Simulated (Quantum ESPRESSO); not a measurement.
**Electronic-structure run, with input and output: InAs (part 1 of 2)**

The run: band-structure run of InAs (2 atoms in the cell). Method and program: Kohn-Sham DFT of a periodic cell, PBE, GBRV 1.5 PBE, no spin polarisation (Quantum ESPRESSO 7.5).

The structure derives from an entry of the Crystallography Open Database.

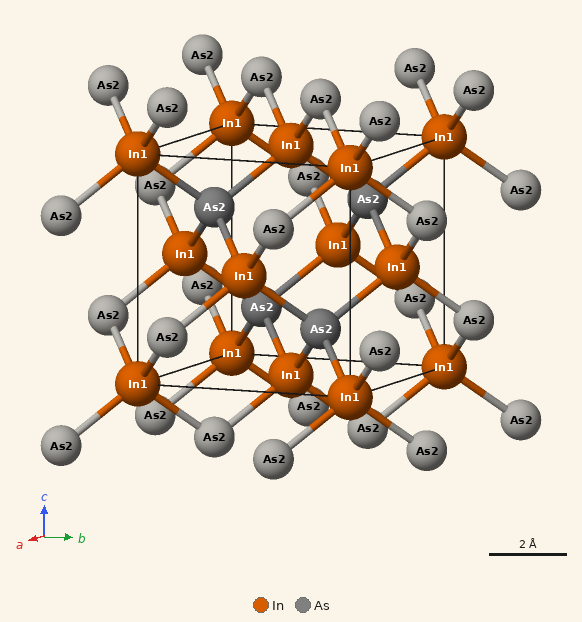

Fig. 1: The structure (ball-and-stick view of the cell 4 times as large as that of the calculation, set on its symmetry axes, seen slightly off an axis; neighbours outside the cell are drawn fainter; atoms are numbered from 1 in the order of the input).

The input
```
&CONTROL
  calculation = 'scf'
  prefix = 'pwscf'
  outdir = './tmp'
  pseudo_dir = './pseudo'
  tprnfor = .true.
  tstress = .true.
  disk_io = 'low'
/
&SYSTEM
  ibrav = 0
  A = 4.26809653
  nat = 2
  ntyp = 2
  ecutwfc = 45
  ecutrho = 360
  nbnd = 15
  occupations = 'smearing'
  smearing = 'fd'
  degauss = 0.00367493
/
&ELECTRONS
  conv_thr = 4d-10
  electron_maxstep = 120
  mixing_beta = 0.5
/
ATOMIC_SPECIES
In   114.8180 in_pbe_v1.4.uspp.F.UPF
As    74.9216 as_pbe_v1.uspp.F.UPF
CELL_PARAMETERS alat
   0.0000000000    0.7071067814    0.7071067814
   0.7071067814    0.0000000000    0.7071067814
   0.7071067814    0.7071067814    0.0000000000
ATOMIC_POSITIONS alat
In     0.0000000000    0.0000000000    0.0000000000
As     1.0606601721    1.0606601721    1.0606601721
K_POINTS automatic
8 8 8 0 0 0
```

File pp_density.in
```
&INPUTPP
  prefix = 'pwscf'
  outdir = './tmp'
  filplot = 'density.dat'
  plot_num = 0
/
&PLOT
  nfile = 1
  filepp(1) = 'density.dat'
  iflag = 3
  output_format = 6
  fileout = 'density.cube'
/
```

File pp_potential.in
```
&INPUTPP
  prefix = 'pwscf'
  outdir = './tmp'
  filplot = 'potential.dat'
  plot_num = 11
/
&PLOT
  nfile = 1
  filepp(1) = 'potential.dat'
  iflag = 3
  output_format = 6
  fileout = 'potential.cube'
/
```

File bands.in
```
&CONTROL
  calculation = 'bands'
  prefix = 'pwscf'
  outdir = './tmp'
  pseudo_dir = './pseudo'
  disk_io = 'low'
  verbosity = 'high'
/
&SYSTEM
  ibrav = 0
  A = 4.26809653
  nat = 2
  ntyp = 2
  ecutwfc = 45
  ecutrho = 360
  nbnd = 15
  occupations = 'smearing'
  smearing = 'fd'
  degauss = 0.00367493
/
&ELECTRONS
  conv_thr = 1d-08
  electron_maxstep = 120
  mixing_beta = 0.5
  diago_full_acc = .true.
/
ATOMIC_SPECIES
In   114.8180 in_pbe_v1.4.uspp.F.UPF
As    74.9216 as_pbe_v1.uspp.F.UPF
CELL_PARAMETERS alat
   0.0000000000    0.7071067814    0.7071067814
   0.7071067814    0.0000000000    0.7071067814
   0.7071067814    0.7071067814    0.0000000000
ATOMIC_POSITIONS alat
In     0.0000000000    0.0000000000    0.0000000000
As     1.0606601721    1.0606601721    1.0606601721
K_POINTS crystal
60
 0.0000000000  0.0000000000  0.0000000000 1
 0.0625000000  0.0000000000  0.0625000000 1
 0.1250000000  0.0000000000  0.1250000000 1
 0.1875000000  0.0000000000  0.1875000000 1
 0.2500000000  0.0000000000  0.2500000000 1
 0.3125000000  0.0000000000  0.3125000000 1
 0.3750000000  0.0000000000  0.3750000000 1
 0.4375000000  0.0000000000  0.4375000000 1
 0.5000000000  0.0000000000  0.5000000000 1
 0.5000000000  0.0625000000  0.5625000000 1
 0.5000000000  0.1250000000  0.6250000000 1
 0.5000000000  0.1875000000  0.6875000000 1
 0.5000000000  0.2500000000  0.7500000000 1
 0.4375000000  0.3125000000  0.7500000000 1
 0.3750000000  0.3750000000  0.7500000000 1
 0.3375000000  0.3375000000  0.6750000000 1
 0.3000000000  0.3000000000  0.6000000000 1
 0.2625000000  0.2625000000  0.5250000000 1
 0.2250000000  0.2250000000  0.4500000000 1
 0.1875000000  0.1875000000  0.3750000000 1
 0.1500000000  0.1500000000  0.3000000000 1
 0.1125000000  0.1125000000  0.2250000000 1
 0.0750000000  0.0750000000  0.1500000000 1
 0.0375000000  0.0375000000  0.0750000000 1
 0.0000000000  0.0000000000  0.0000000000 1
 0.0625000000  0.0625000000  0.0625000000 1
 0.1250000000  0.1250000000  0.1250000000 1
 0.1875000000  0.1875000000  0.1875000000 1
 0.2500000000  0.2500000000  0.2500000000 1
 0.3125000000  0.3125000000  0.3125000000 1
 0.3750000000  0.3750000000  0.3750000000 1
 0.4375000000  0.4375000000  0.4375000000 1
 0.5000000000  0.5000000000  0.5000000000 1
 0.5250000000  0.4500000000  0.5250000000 1
 0.5500000000  0.4000000000  0.5500000000 1
 0.5750000000  0.3500000000  0.5750000000 1
 0.6000000000  0.3000000000  0.6000000000 1
 0.6250000000  0.2500000000  0.6250000000 1
 0.5833333333  0.2500000000  0.6666666667 1
 0.5416666667  0.2500000000  0.7083333333 1
 0.5000000000  0.2500000000  0.7500000000 1
 0.5000000000  0.2857142857  0.7142857143 1
 0.5000000000  0.3214285714  0.6785714286 1
 0.5000000000  0.3571428571  0.6428571429 1
 0.5000000000  0.3928571429  0.6071428571 1
 0.5000000000  0.4285714286  0.5714285714 1
 0.5000000000  0.4642857143  0.5357142857 1
 0.5000000000  0.5000000000  0.5000000000 1
 0.4821428571  0.4821428571  0.5357142857 1
 0.4642857143  0.4642857143  0.5714285714 1
 0.4464285714  0.4464285714  0.6071428571 1
 0.4285714286  0.4285714286  0.6428571429 1
 0.4107142857  0.4107142857  0.6785714286 1
 0.3928571429  0.3928571429  0.7142857143 1
 0.3750000000  0.3750000000  0.7500000000 1
 0.6250000000  0.2500000000  0.6250000000 1
 0.5937500000  0.1875000000  0.5937500000 1
 0.5625000000  0.1250000000  0.5625000000 1
 0.5312500000  0.0625000000  0.5312500000 1
 0.5000000000  0.0000000000  0.5000000000 1
```

Hardware: 1 thread of AMD EPYC (Zen 5), 24 GiB of memory available, shared host.

Command:
```bash
OMP_NUM_THREADS=1 pw.x -in pw.in > pw.out
OMP_NUM_THREADS=1 pp.x -in pp_density.in > pp_density.out
OMP_NUM_THREADS=1 pp.x -in pp_potential.in > pp_potential.out
OMP_NUM_THREADS=1 pw.x -in bands.in > bands.out
```

Output
```
This program is part of the open-source Quantum ESPRESSO suite
     for quantum simulation of materials; please cite
         "P. Giannozzi et al., J. Phys.:Condens. Matter 21 395502 (2009);
         "P. Giannozzi et al., J. Phys.:Condens. Matter 29 465901 (2017);
         "P. Giannozzi et al., J. Chem. Phys. 152 154105 (2020);
          URL
     in publications or presentations arising from this work. More details at

     Message from routine setup:
     using ibrav=0 with symmetry is DISCOURAGED, use correct ibrav instead

     G-vector sticks info
     --------------------
     sticks:   dense  smooth     PW     G-vecs:    dense   smooth      PW
     Sum        1627     805    253                42735    15089    2637

     Using Slab Decomposition

     bravais-lattice index     =            0
     lattice parameter (alat)  =       8.0655  a.u.
     unit-cell volume          =     371.0089 (a.u.)^3
     number of atoms/cell      =            2
     number of atomic types    =            2
     number of electrons       =        18.00
     number of Kohn-Sham states=           15
     kinetic-energy cutoff     =      45.0000  Ry
     charge density cutoff     =     360.0000  Ry
     scf convergence threshold =      4.0E-10
     mixing beta               =       0.5000
     number of iterations used =            8  plain     mixing
     Exchange-correlation= SLA  PW   PBE  PBE
                           (   1   4   3   4   0   0   0)

     celldm(1)=   8.065534  celldm(2)=   0.000000  celldm(3)=   0.000000
     celldm(4)=   0.000000  celldm(5)=   0.000000  celldm(6)=   0.000000

     crystal axes: (cart. coord. in units of alat)
               a(1) = (   0.000000   0.707107   0.707107 )
               a(2) = (   0.707107   0.000000   0.707107 )
               a(3) = (   0.707107   0.707107   0.000000 )

     reciprocal axes: (cart. coord. in units 2 pi/alat)
               b(1) = ( -0.707107  0.707107  0.707107 )
               b(2) = (  0.707107 -0.707107  0.707107 )
               b(3) = (  0.707107  0.707107 -0.707107 )

     PseudoPot. # 1 for In read from file:
     in_pbe_v1.4.uspp.F.UPF
     Pseudo is Ultrasoft + core correction, Zval = 13.0
     Generated by new atomic code, or converted to UPF format
     Using radial grid of  889 points,  6 beta functions with:
                l(1) =   0
                l(2) =   0
                l(3) =   1
                l(4) =   1
                l(5) =   2
                l(6) =   2
     Q(r) pseudized with  6 coefficients,  rinner =    1.400   1.400   1.400
                                                       1.400   1.400

     PseudoPot. # 2 for As read from file:
     as_pbe_v1.uspp.F.UPF
     Pseudo is Ultrasoft + core correction, Zval =  5.0
     Generated by new atomic code, or converted to UPF format
     Using radial grid of  875 points,  6 beta functions with:
                l(1) =   0
                l(2) =   0
                l(3) =   1
                l(4) =   1
                l(5) =   2
                l(6) =   2
     Q(r) pseudized with  8 coefficients,  rinner =    1.300   1.300   1.300
                                                       1.300   1.300

     atomic species   valence    mass     pseudopotential
     In               13.00   114.81800     In( 1.00)
     As                5.00    74.92160     As( 1.00)

     24 Sym. Ops. (no inversion) found

   Cartesian axes

     site n.     atom                  positions (alat units)
         1        In     tau(   1) = (   0.0000000   0.0000000   0.0000000  )
         2        As     tau(   2) = (   1.0606602   1.0606602   1.0606602  )

     number of k points=    29  Fermi-Dirac smearing, width (Ry)=  0.0037
                       cart. coord. in units 2pi/alat
        k(    1) = (   0.0000000   0.0000000   0.0000000), wk =   0.0039062
        k(    2) = (   0.0883883   0.0883883  -0.0883883), wk =   0.0312500
        k(    3) = (   0.1767767   0.1767767  -0.1767767), wk =   0.0312500
        k(    4) = (   0.2651650   0.2651650  -0.2651650), wk =   0.0312500
        k(    5) = (  -0.3535534  -0.3535534   0.3535534), wk =   0.0156250
        k(    6) = (   0.1767767   0.0000000   0.0000000), wk =   0.0234375
        k(    7) = (   0.2651650   0.0883883  -0.0883883), wk =   0.0937500
        k(    8) = (   0.3535534   0.1767767  -0.1767767), wk =   0.0937500
        k(    9) = (  -0.2651650  -0.4419417   0.4419417), wk =   0.0937500
        k(   10) = (  -0.1767767  -0.3535534   0.3535534), wk =   0.0937500
        k(   11) = (  -0.0883883  -0.2651650   0.2651650), wk =   0.0937500
        k(   12) = (   0.0000000  -0.1767767   0.1767767), wk =   0.0468750
        k(   13) = (   0.3535534   0.0000000   0.0000000), wk =   0.0234375
        k(   14) = (   0.4419417   0.0883883  -0.0883883), wk =   0.0937500
        k(   15) = (  -0.1767767  -0.5303301   0.5303301), wk =   0.0937500
        k(   16) = (  -0.0883883  -0.4419417   0.4419417), wk =   0.0937500
        k(   17) = (   0.0000000  -0.3535534   0.3535534), wk =   0.0468750
        k(   18) = (   0.5303301   0.0000000   0.0000000), wk =   0.0234375
        k(   19) = (  -0.0883883  -0.6187184   0.6187184), wk =   0.0937500
        k(   20) = (   0.0000000  -0.5303301   0.5303301), wk =   0.0468750
        k(   21) = (  -0.7071068   0.0000000   0.0000000), wk =   0.0117188
        k(   22) = (   0.3535534   0.1767767   0.0000000), wk =   0.0937500
        k(   23) = (  -0.2651650  -0.4419417   0.6187184), wk =   0.1875000
        k(   24) = (  -0.1767767  -0.3535534   0.5303301), wk =   0.0937500
        k(   25) = (  -0.1767767  -0.5303301   0.7071068), wk =   0.0937500
        k(   26) = (  -0.0883883  -0.4419417   0.6187184), wk =   0.1875000
        k(   27) = (   0.0000000  -0.3535534   0.5303301), wk =   0.0937500
        k(   28) = (  -0.7071068   0.1767767   0.0000000), wk =   0.0468750
        k(   29) = (  -0.7071068   0.3535534   0.0000000), wk =   0.0234375

     Dense  grid:    42735 G-vectors     FFT dimensions: (  50,  50,  50)

     Smooth grid:    15089 G-vectors     FFT dimensions: (  36,  36,  36)

     Initial potential from superposition of free atoms

     starting charge      16.4998, renormalised to      18.0000
     Starting wfcs are   13 randomized atomic wfcs +    2 random wfcs

     Self-consistent Calculation

     iteration #  1     ecut=    45.00 Ry     beta= 0.50
     Davidson diagonalization with overlap
     ethr =  1.00E-02,  avg # of iterations =  6.8

     total energy              =    -172.86266591 Ry
     estimated scf accuracy    <       2.55299944 Ry

     iteration #  2     ecut=    45.00 Ry     beta= 0.50
     Davidson diagonalization with overlap
     ethr =  1.00E-02,  avg # of iterations =  2.0

     total energy              =    -173.73971405 Ry
     estimated scf accuracy    <       0.24482936 Ry

     iteration #  3     ecut=    45.00 Ry     beta= 0.50
     Davidson diagonalization with overlap
     ethr =  1.36E-03,  avg # of iterations =  2.0

     total energy              =    -173.78158843 Ry
     estimated scf accuracy    <       0.00572156 Ry

     iteration #  4     ecut=    45.00 Ry     beta= 0.50
     Davidson diagonalization with overlap
     ethr =  3.18E-05,  avg # of iterations =  5.3

     total energy              =    -173.78233468 Ry
     estimated scf accuracy    <       0.00057848 Ry

     iteration #  5     ecut=    45.00 Ry     beta= 0.50
     Davidson diagonalization with overlap
     ethr =  3.21E-06,  avg # of iterations =  4.3

     total energy              =    -173.78237607 Ry
     estimated scf accuracy    <       0.00002517 Ry

     iteration #  6     ecut=    45.00 Ry     beta= 0.50
     Davidson diagonalization with overlap
     ethr =  1.40E-07,  avg # of iterations =  4.1

     total energy              =    -173.78239190 Ry
     estimated scf accuracy    <       0.00000179 Ry

     iteration #  7     ecut=    45.00 Ry     beta= 0.50
     Davidson diagonalization with overlap
     ethr =  9.93E-09,  avg # of iterations =  3.0

     total energy              =    -173.78239235 Ry
     estimated scf accuracy    <       0.00000006 Ry

     iteration #  8     ecut=    45.00 Ry     beta= 0.50
     Davidson diagonalization with overlap
     ethr =  3.40E-10,  avg # of iterations =  4.6
```

Cost: the PBE band structure behind this (2 atoms in its input) took 23 s on one thread of AMD EPYC 9B45 (Zen 5). The machine was shared with other jobs.
